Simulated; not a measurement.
# Two runs on Si

System: Si (I4/mmm, 1 atom in the cell).
Method of the first run: DFT LDA, scalar-relativistic, plane waves, PAW, no spin polarisation.

The structure derives from a Materials Project entry. Text and figures count atoms from 1; the logs count them from 0 in places.

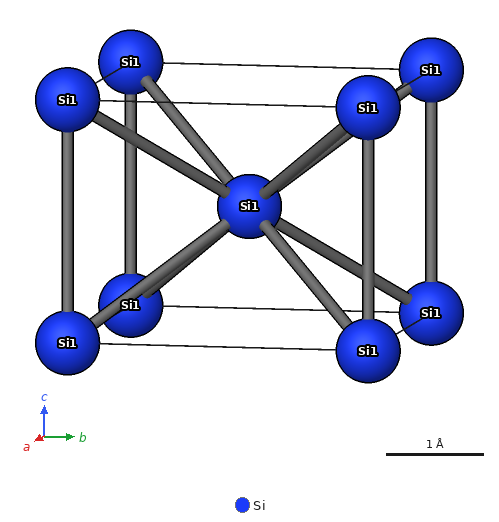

Figure 1. The structure (ball-and-stick view of the cell 2 times as large as that of the calculation, set on its symmetry axes, seen slightly off an axis; atoms are numbered from 1 in the order of the input). An atom can appear more than once, as a periodic image. Near neighbours in the periodic cell (some may lie outside the picture): Si has 10 Si at 2.53 to 2.58 Å.

Input file, the first run:
```yaml
crystal:
  lattice:
    - [-1.5865930527, 1.5865930527, 1.2656679211]
    - [1.5865930527, -1.5865930527, 1.2656679211]
    - [1.5865930527, 1.5865930527, -1.2656679211]
  atoms:
    - { symbol: Si, position: [0.0, 0.0, 0.0] }
basis:
  ecutwfc: 420
kpoints:
  mp_grid: { grid: [28, 28, 28] }
hamiltonian:
  xc: lda
scf:
  occupations: { method: gaussian, width: 0.15 }
output:
  forces: true
  stress: true
  eigenvalues: true
```

Command:
```bash
dft run input.yaml --threads 2 --pin off --max-ram 5120MiB --backend cpu --events-out ev --progress --plain --runs-dir out
```

Hardware: 2 threads of Arm Neoverse V2, 24 GiB of memory available, shared host.

Output, shortened to warnings, some set-up lines, iterations and results (the first run):
```
Basis set: ecut = 420 eV, 265 PW (Γ)
Symmetry: 16 space group operations
k-points: 1639 of 21952
Initial density: superposition of atomic densities (neutral atoms: chi_scale 0, normalization atom), corrected by the library's trained network
[...]
SCF iter   1: F=—  HF=-608.218133 eV  |F-HF|=—  |Δ(HF+E_count)|=         —  Δρ=3.68e-3  dr2=1.18e-3  ethr=1.77e-3  ⟨swp⟩=5.0  Hψ=92505  notcnv=0
SCF iter   2: F=—  HF=-608.217771 eV  |F-HF|=—  |Δ(HF+E_count)|=   3.62e-4  Δρ=1.57e-3  dr2=1.85e-4  ethr=2.95e-5  ⟨swp⟩=1.1  Hψ=23070  notcnv=0
SCF iter   3: F=—  HF=-608.217716 eV  |F-HF|=—  |Δ(HF+E_count)|=   5.50e-5  Δρ=1.34e-4  dr2=6.62e-7  ethr=4.63e-6  ⟨swp⟩=2.0  Hψ=12749  notcnv=0
SCF iter   4: F=—  HF=-608.217717 eV  |F-HF|=—  |Δ(HF+E_count)|=   1.00e-6  Δρ=1.61e-5  dr2=2.84e-8  ethr=1.66e-8  ⟨swp⟩=2.0  Hψ=12742  notcnv=0
SCF iter   5: F=-608.217717 eV  HF=-608.217717 eV  |F-HF|=6.77e-10  |Δ(HF+E_count)|=   1.26e-8  Δρ=3.78e-6  dr2=1.46e-9  ethr=7.09e-10  ⟨swp⟩=1.8  Hψ=11810  notcnv=0
SCF iter   6: F=-608.217717 eV  HF=-608.217717 eV  |F-HF|=5.68e-13  |Δ(HF+E_count)|=  5.63e-10  Δρ=9.13e-8  dr2=7.03e-13  ethr=3.66e-11  ⟨swp⟩=1.6  Hψ=31211  notcnv=0
SCF 1 converged in 6 iterations: F = -608.217717 eV  dr2 = 7.03e-13
SCF converged after 6 iterations
Free energy (F): -608.217717 eV
Harris-Foulkes:  -608.217717 eV  (|F-HF|=5.68e-13)
Internal energy: -608.213254 eV  (E = F + TS)
E sigma→0 (E₀):  -608.215486 eV
Entropy (-TS):   -0.004463 eV (-4.463 meV/atom)
Fermi energy:    12.298662 eV
--- Per-component energies (eV) ---
  E_band       = 24.546160
  E_kinetic    = 44.305912
  E_local      = 5.129215  (includes V_loc(G=0)·N_el)
  E_nonlocal   = 26.703582
  E_hartree    = 0.418296
  E_xc         = -56.959319
  E_vxc        = -49.890315  (∫ρ·V_xc dr)
  E_paw        = -485.771112  (= ΣΔE_a)
  E_vpaw       = -2.538834  (= ΣTr[D̂ρ^β])
  E_aug_tail   = 0.000006  (compensation charges beyond the density's cutoff)
  E_ewald      = -142.124165
  E_core_change = 0.084331  (= ΣΔE_core)
  E_smearing   = -0.004463  (= −TS)
  E_closure    = 0.000000  (closes the sum)
  Σ components = -608.217717   (vs F -608.217717, Δ=0.00e0)
--- Forces (eV/Å), atoms counted from 1 ---
  atom   1  Si     0.00000000     0.00000000     0.00000000
  max |Σ_I F_I| component: 3.94e-31 eV/Å
--- Stress (GPa, compression-positive) ---
       10.629239       0.000000       0.000000
        0.000000      10.629239      -0.000000
       -0.000000      -0.000000      11.538171
  P = ⅓ Tr σ = 10.9322 GPa (109.322 kbar)
```

For the second run the input was changed thus:
```diff
-    - [-1.5865930527, 1.5865930527, 1.2656679211]
-    - [1.5865930527, -1.5865930527, 1.2656679211]
-    - [1.5865930527, 1.5865930527, -1.2656679211]
+    - [-1.6111279968, 1.6111279968, 1.2852401055]
+    - [1.6111279968, -1.6111279968, 1.2852401055]
+    - [1.6111279968, 1.6111279968, -1.2852401055]
```

How does the second run compare with the first run?

With the same functional and potentials, the second run lies 29.1 meV per atom lower. The pressure goes from 10.93 to 4.84 GPa. The volume per atom goes from 12.74 to 13.34 Å³. The cell is scaled evenly with the atoms at fixed fractional positions, so −ΔP/Δ ln V estimates the bulk modulus midway between the two volumes: about 130 GPa. The number of SCF iterations is the same.

Output, shortened to warnings, some set-up lines, iterations and results (the second run):
```
Basis set: ecut = 420 eV, 265 PW (Γ)
Symmetry: 16 space group operations
k-points: 1639 of 21952
Initial density: superposition of atomic densities (neutral atoms: chi_scale 0, normalization atom), corrected by the library's trained network
[...]
SCF iter   1: F=—  HF=-608.247366 eV  |F-HF|=—  |Δ(HF+E_count)|=         —  Δρ=3.90e-3  dr2=1.48e-3  ethr=1.77e-3  ⟨swp⟩=5.0  Hψ=92512  notcnv=0
SCF iter   2: F=—  HF=-608.246851 eV  |F-HF|=—  |Δ(HF+E_count)|=   5.15e-4  Δρ=1.63e-3  dr2=2.24e-4  ethr=3.70e-5  ⟨swp⟩=1.1  Hψ=23088  notcnv=0
SCF iter   3: F=—  HF=-608.246770 eV  |F-HF|=—  |Δ(HF+E_count)|=   8.05e-5  Δρ=1.42e-4  dr2=8.22e-7  ethr=5.59e-6  ⟨swp⟩=2.0  Hψ=12764  notcnv=0
SCF iter   4: F=—  HF=-608.246771 eV  |F-HF|=—  |Δ(HF+E_count)|=   5.90e-7  Δρ=1.77e-5  dr2=3.71e-8  ethr=2.06e-8  ⟨swp⟩=2.0  Hψ=12755  notcnv=0
SCF iter   5: F=-608.246771 eV  HF=-608.246771 eV  |F-HF|=1.31e-9  |Δ(HF+E_count)|=   1.53e-8  Δρ=4.89e-6  dr2=2.72e-9  ethr=9.27e-10  ⟨swp⟩=1.2  Hψ=9842  notcnv=0
SCF iter   6: F=-608.246771 eV  HF=-608.246771 eV  |F-HF|=1.02e-12  |Δ(HF+E_count)|=   1.08e-9  Δρ=1.19e-7  dr2=1.50e-12  ethr=6.79e-11  ⟨swp⟩=1.6  Hψ=31269  notcnv=0
SCF 1 converged in 6 iterations: F = -608.246771 eV  dr2 = 1.50e-12
SCF converged after 6 iterations
Free energy (F): -608.246771 eV
Harris-Foulkes:  -608.246771 eV  (|F-HF|=1.02e-12)
Internal energy: -608.242036 eV  (E = F + TS)
E sigma→0 (E₀):  -608.244403 eV
Entropy (-TS):   -0.004735 eV (-4.735 meV/atom)
Fermi energy:    11.608722 eV
--- Per-component energies (eV) ---
  E_band       = 22.524767
  E_kinetic    = 43.199951
  E_local      = 3.584901  (includes V_loc(G=0)·N_el)
  E_nonlocal   = 26.581868
  E_hartree    = 0.473991
  E_xc         = -56.530967
  E_vxc        = -49.337245  (∫ρ·V_xc dr)
  E_paw        = -485.676278  (= ΣΔE_a)
  E_vpaw       = -2.452696  (= ΣTr[D̂ρ^β])
  E_aug_tail   = 0.000006  (compensation charges beyond the density's cutoff)
  E_ewald      = -139.959837
  E_core_change = 0.084331  (= ΣΔE_core)
  E_smearing   = -0.004735  (= −TS)
  E_closure    = 0.000000  (closes the sum)
  Σ components = -608.246771   (vs F -608.246771, Δ=0.00e0)
--- Forces (eV/Å), atoms counted from 1 ---
  atom   1  Si     0.00000000    -0.00000000    -0.00000000
  max |Σ_I F_I| component: 6.90e-31 eV/Å
--- Stress (GPa, compression-positive) ---
        4.586603      -0.000000      -0.000000
       -0.000000       4.586603       0.000000
       -0.000000      -0.000000       5.333314
  P = ⅓ Tr σ = 4.8355 GPa (48.355 kbar)
```

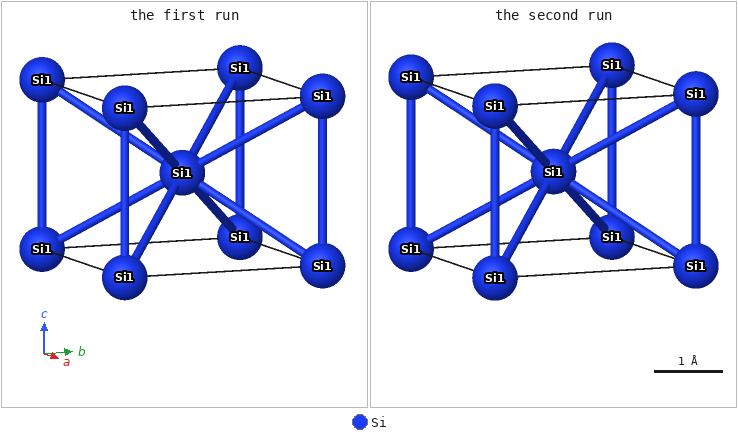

Figure 2. The two input geometries at one scale (ball-and-stick view of the cell 2 times as large as that of the calculation, set on its symmetry axes, seen slightly off an axis). No atom moves by more than 0.005 Å relative to the cell. Cell: a = b 3.173 → 3.222 Å (+1.5 %), c 2.531 → 2.570 Å (+1.5 %). Volume +4.7 %. Among the contacts that change: Si1–Si1 2.576 → 2.616 Å.

The two runs side by side:

| quantity | the first run | the second run |
| --- | --- | --- |
| outcome | converged | converged |
| free energy per atom (eV) | −608.2177 | −608.2468 |
| energy per atom, smearing taken to zero (eV) | −608.2155 | −608.2444 |
| gap on the mesh (eV) | 0.00 | 0.00 |
| pressure (GPa) | 10.93 | 4.84 |
| volume per atom (Å³) | 12.74 | 13.34 |
| largest force (eV/Å) | 0.000 | 0.000 |
| SCF iterations | 6 | 6 |
| irreducible k-points | 1639 | 1639 |
| plane waves at Γ | 265 | 265 |
| wall time (shared host) | 3.8 s | 3.9 s |

For the first run: The cell is under a pressure of 10.9 GPa at this level, so it is not at its volume of zero pressure.
